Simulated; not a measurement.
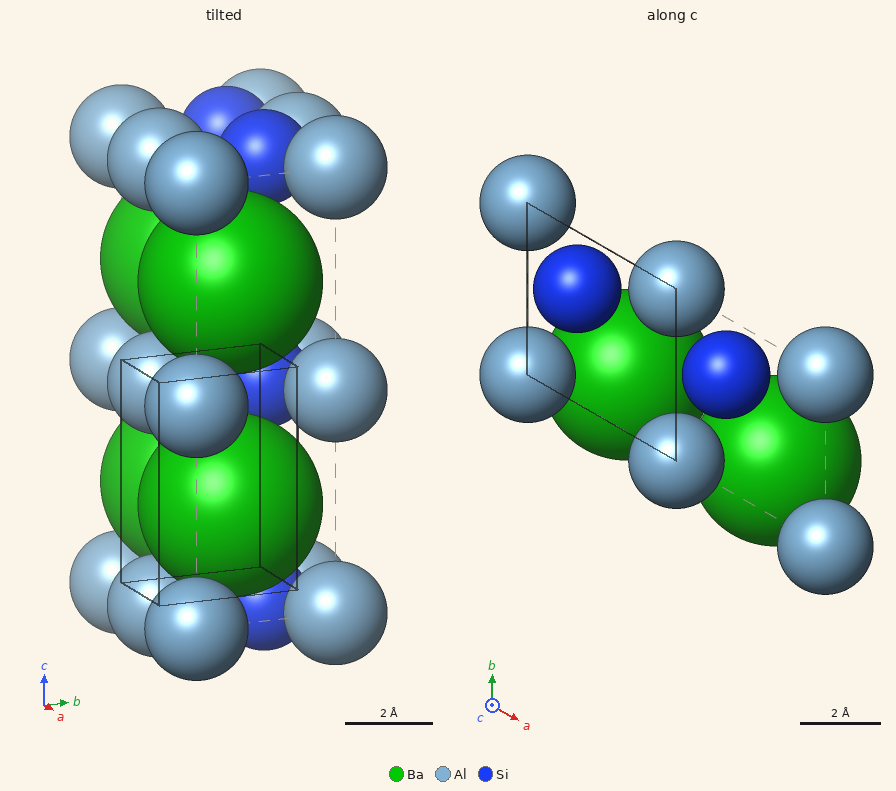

This space-filling model is shown slightly off an axis and along the c axis. Solid lines give the conventional unit cell, repeated here 2×1×2 times. Cell: a = 4.306 Å, b = 4.306 Å, c = 5.204 Å, α = 90.00°, β = 90.00°, γ = 120.00°.

What structure is drawn here?

- The solid is BaAlSi.
- The structure has P-6m2 (No. 187) symmetry and a primitive hexagonal lattice.
- The cell comprises 1 formula unit: 1 Ba, 1 Al, 1 Si.
- Each Ba is bonded to six Al and six Si (about 3.6 Å to Al, 3.6 Å to Si). The coordination shell of Al holds six Ba and three Si (about 3.6 Å to Ba, 2.5 Å to Si). Every Si atom has six Ba and three Al (about 3.6 Å to Ba, 2.5 Å to Al) as neighbours.

The initial geometry was a structure listed in the Materials Project, with elements exchanged, so it need not be a known form of the compound. The structure drawn was relaxed with DFT r2SCAN, scalar-relativistic, plane waves, PAW.

Run time: the r2SCAN cell relaxation behind this (3 atoms in its input) needed 24 s of wall time on one thread (processor not recorded). Launch command: `dft run input.yaml --threads 1 --pin off --max-ram 1331MiB --backend cpu --events-out ev --progress --plain --runs-dir out`. The program was a development build.
